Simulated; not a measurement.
**AlRu: one change and its effect**

System: AlRu (2 atoms in the cell).
Method of run 1: DFT PBEsol, scalar-relativistic, plane waves, PAW, no spin polarisation.

The structure derives from an entry of the Crystallography Open Database. Text and figures count atoms from 1; the logs count them from 0 in places.

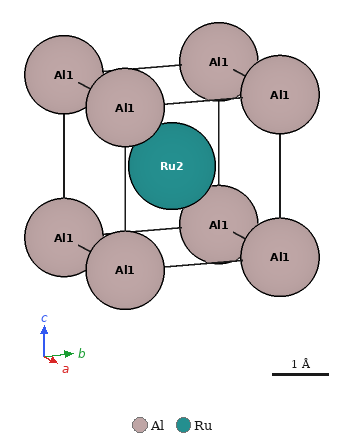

**Figure 1.** The structure (spheres-only view of the cell of the calculation, seen slightly off an axis; atoms are numbered from 1 in the order of the input).

### Input file, run 1
```yaml
crystal:
  lattice:
    - [2.9764078218, 0.0, 0.0]
    - [0.0, 2.9764078218, 0.0]
    - [0.0, 0.0, 2.9764078218]
  atoms:
    - { symbol: Al, position: [0.0, 0.0, 0.0] }
    - { symbol: Ru, position: [0.5, 0.5, 0.5] }
basis:
  ecutwfc: 420
kpoints:
  mp_grid: { grid: [21, 21, 24] }
hamiltonian:
  xc: pbesol
scf:
  occupations: { method: gaussian, width: 0.1 }
output:
  forces: true
  stress: true
  eigenvalues: true
```

Launched with:
```bash
dft run input.yaml --threads 2 --pin off --max-ram 5120MiB --backend cpu --events-out ev --progress --plain --runs-dir out
```

Hardware: 2 threads of Intel Xeon @ 2.90GHz (Ice Lake), 32 GiB of memory available, shared host.

### Output, shortened to warnings, some set-up lines, iterations and results (run 1)
```
Warning: crystal.symmetry: narrowed to the stabiliser of the k-point mesh — unitary ops 48 → 16; excluded 32 operations that carry a point of the 21×21×24 mesh (shift [0, 0, 0]) off the mesh (the run samples exactly the mesh kpoints.mp_grid names, as under crystal.symmetry.detect: false, and its converged state has the mesh's symmetry, not the crystal's; ε∞, the Born charges and the force …
Basis set: ecut = 420 eV, 485 PW (Γ), exchange–correlation on 40×40×40 points (8 copies of the dense FFT grid, shifted against one another)
Symmetry: 16 space group operations
k-points: 858 of 10584
Initial density: superposition of atomic densities (neutral atoms: chi_scale 0, normalization atom), corrected by the library's trained network
[...]
SCF iter   1: F=—  HF=-6342.316901 eV  |F-HF|=—  |Δ(HF+E_count)|=         —  Δρ=9.04e-3  dr2=2.48e-2  ethr=1.77e-3  ⟨swp⟩=5.0  Hψ=63944  notcnv=0
SCF iter   2: F=—  HF=-6342.313243 eV  |F-HF|=—  |Δ(HF+E_count)|=   3.66e-3  Δρ=5.13e-3  dr2=8.95e-3  ethr=1.31e-4  ⟨swp⟩=1.1  Hψ=18989  notcnv=0
SCF iter   3: F=—  HF=-6342.311254 eV  |F-HF|=—  |Δ(HF+E_count)|=   1.99e-3  Δρ=5.74e-4  dr2=8.52e-5  ethr=4.71e-5  ⟨swp⟩=2.4  Hψ=17492  notcnv=0
SCF iter   4: F=—  HF=-6342.311164 eV  |F-HF|=—  |Δ(HF+E_count)|=   8.98e-5  Δρ=1.28e-4  dr2=3.49e-6  ethr=4.48e-7  ⟨swp⟩=2.0  Hψ=17307  notcnv=0
SCF iter   5: F=-6342.311164 eV  HF=-6342.311164 eV  |F-HF|=1.49e-8  |Δ(HF+E_count)|=   3.60e-7  Δρ=1.25e-5  dr2=2.65e-8  ethr=1.84e-8  ⟨swp⟩=2.5  Hψ=18876  notcnv=0
SCF iter   6: F=-6342.311164 eV  HF=-6342.311164 eV  |F-HF|=1.50e-9  |Δ(HF+E_count)|=   3.93e-9  Δρ=3.52e-6  dr2=2.02e-9  ethr=1.39e-10  ⟨swp⟩=2.7  Hψ=45063  notcnv=0
SCF 1 converged in 6 iterations: F = -6342.311164 eV  dr2 = 2.02e-9
SCF converged after 6 iterations
Free energy (F): -6342.311164 eV
Harris-Foulkes:  -6342.311164 eV  (|F-HF|=1.50e-9)
Internal energy: -6342.303605 eV  (E = F + TS)
E sigma→0 (E₀):  -6342.307385 eV
Entropy (-TS):   -0.007558 eV (-3.779 meV/atom)
Fermi energy:    16.294552 eV
--- Per-component energies (eV) ---
  E_band       = -116.694132
  E_kinetic    = 543.832634
  E_local      = -1784.380126  (includes V_loc(G=0)·N_el)
  E_nonlocal   = 356.636098
  E_hartree    = 632.781006
  E_xc         = -231.022875
  E_vxc        = -270.629353  (∫ρ·V_xc dr)
  E_paw        = -3855.416832  (= ΣΔE_a)
  E_vpaw       = -227.715151  (= ΣTr[D̂ρ^β])
  E_aug_tail   = -0.000192  (compensation charges beyond the density's cutoff)
  E_ewald      = -2005.005753
  E_core_change = 0.272435  (= ΣΔE_core)
  E_smearing   = -0.007558  (= −TS)
  E_closure    = 0.000000  (closes the sum)
  Σ components = -6342.311164   (vs F -6342.311164, Δ=0.00e0)
--- Forces (eV/Å), atoms counted from 1 ---
  atom   1  Al    -0.00000000    -0.00000000     0.00000000
  atom   2  Ru     0.00000000    -0.00000000     0.00000000
  max |Σ_I F_I| component: 6.41e-30 eV/Å
--- Stress (GPa, compression-positive) ---
       -0.075590       0.000000       0.000000
        0.000000      -0.075590       0.000000
        0.000000       0.000000      -0.081839
  P = ⅓ Tr σ = -0.0777 GPa (-0.777 kbar)
```

The input of run 2 differs as follows (lines with − go, lines with + come):
```diff
-  mp_grid: { grid: [21, 21, 24] }
+  mp_grid: { grid: [12, 12, 12] }
```

How does run 2 compare with run 1?

The free energy of run 2 is 2.9 meV per atom lower, which measures how much it depends on this numerical setting. The number of SCF iterations is the same. The irreducible k-points go from 858 to 84.

### Output, shortened to warnings, some set-up lines, iterations and results (run 2)
```
Basis set: ecut = 420 eV, 485 PW (Γ), exchange–correlation on 40×40×40 points (8 copies of the dense FFT grid, shifted against one another)
Symmetry: 48 space group operations
k-points: 84 of 1728
Initial density: superposition of atomic densities (neutral atoms: chi_scale 0, normalization atom), corrected by the library's trained network
[...]
SCF iter   1: F=—  HF=-6342.322825 eV  |F-HF|=—  |Δ(HF+E_count)|=         —  Δρ=9.42e-3  dr2=2.52e-2  ethr=1.77e-3  ⟨swp⟩=5.0  Hψ=6249  notcnv=0
SCF iter   2: F=—  HF=-6342.319079 eV  |F-HF|=—  |Δ(HF+E_count)|=   3.75e-3  Δρ=5.29e-3  dr2=8.92e-3  ethr=1.33e-4  ⟨swp⟩=1.1  Hψ=1857  notcnv=0
SCF iter   3: F=—  HF=-6342.317096 eV  |F-HF|=—  |Δ(HF+E_count)|=   1.98e-3  Δρ=5.55e-4  dr2=7.80e-5  ethr=4.70e-5  ⟨swp⟩=2.4  Hψ=1644  notcnv=0
SCF iter   4: F=—  HF=-6342.317007 eV  |F-HF|=—  |Δ(HF+E_count)|=   8.86e-5  Δρ=1.25e-4  dr2=3.36e-6  ethr=4.10e-7  ⟨swp⟩=2.0  Hψ=1739  notcnv=0
SCF iter   5: F=-6342.317007 eV  HF=-6342.317007 eV  |F-HF|=1.33e-8  |Δ(HF+E_count)|=   4.07e-7  Δρ=1.15e-5  dr2=2.32e-8  ethr=1.77e-8  ⟨swp⟩=2.5  Hψ=1787  notcnv=0
SCF iter   6: F=-6342.317007 eV  HF=-6342.317007 eV  |F-HF|=1.16e-10  |Δ(HF+E_count)|=   3.80e-9  Δρ=1.13e-6  dr2=1.62e-10  ethr=1.22e-10  ⟨swp⟩=2.6  Hψ=3846  notcnv=0
SCF 1 converged in 6 iterations: F = -6342.317007 eV  dr2 = 1.62e-10
SCF converged after 6 iterations
Free energy (F): -6342.317007 eV
Harris-Foulkes:  -6342.317007 eV  (|F-HF|=1.16e-10)
Internal energy: -6342.309917 eV  (E = F + TS)
E sigma→0 (E₀):  -6342.313462 eV
Entropy (-TS):   -0.007090 eV (-3.545 meV/atom)
Fermi energy:    16.284375 eV
--- Per-component energies (eV) ---
  E_band       = -116.707495
  E_kinetic    = 543.810239
  E_local      = -1784.348268  (includes V_loc(G=0)·N_el)
  E_nonlocal   = 356.617657
  E_hartree    = 632.775489
  E_xc         = -231.023392
  E_vxc        = -270.630302  (∫ρ·V_xc dr)
  E_paw        = -3855.408131  (= ΣΔE_a)
  E_vpaw       = -227.707098  (= ΣTr[D̂ρ^β])
  E_aug_tail   = -0.000192  (compensation charges beyond the density's cutoff)
  E_ewald      = -2005.005753
  E_core_change = 0.272435  (= ΣΔE_core)
  E_smearing   = -0.007090  (= −TS)
  E_closure    = 0.000000  (closes the sum)
  Σ components = -6342.317007   (vs F -6342.317007, Δ=0.00e0)
--- Forces (eV/Å), atoms counted from 1 ---
  atom   1  Al    -0.00000000     0.00000000     0.00000000
  atom   2  Ru     0.00000000    -0.00000000    -0.00000000
  max |Σ_I F_I| component: 5.64e-29 eV/Å
--- Stress (GPa, compression-positive) ---
       -0.165369      -0.000000       0.000000
        0.000000      -0.165369       0.000000
        0.000000       0.000000      -0.165369
  P = ⅓ Tr σ = -0.1654 GPa (-1.654 kbar)
```

### The two runs side by side

```tsv
quantity	run 1	run 2
outcome	converged	converged
free energy per atom (eV)	−3171.1556	−3171.1585
energy per atom, smearing taken to zero (eV)	−3171.1537	−3171.1567
gap on the mesh (eV)	0.00	0.00
pressure (GPa)	−0.08	−0.17
largest force (eV/Å)	0.000	0.000
SCF iterations	6	6
irreducible k-points	858	84
plane waves at Γ	485	485
wall time (shared host)	5.5 s	0.8 s
```

For run 1: Warnings: the k-point mesh lowers the symmetry that the run can use.
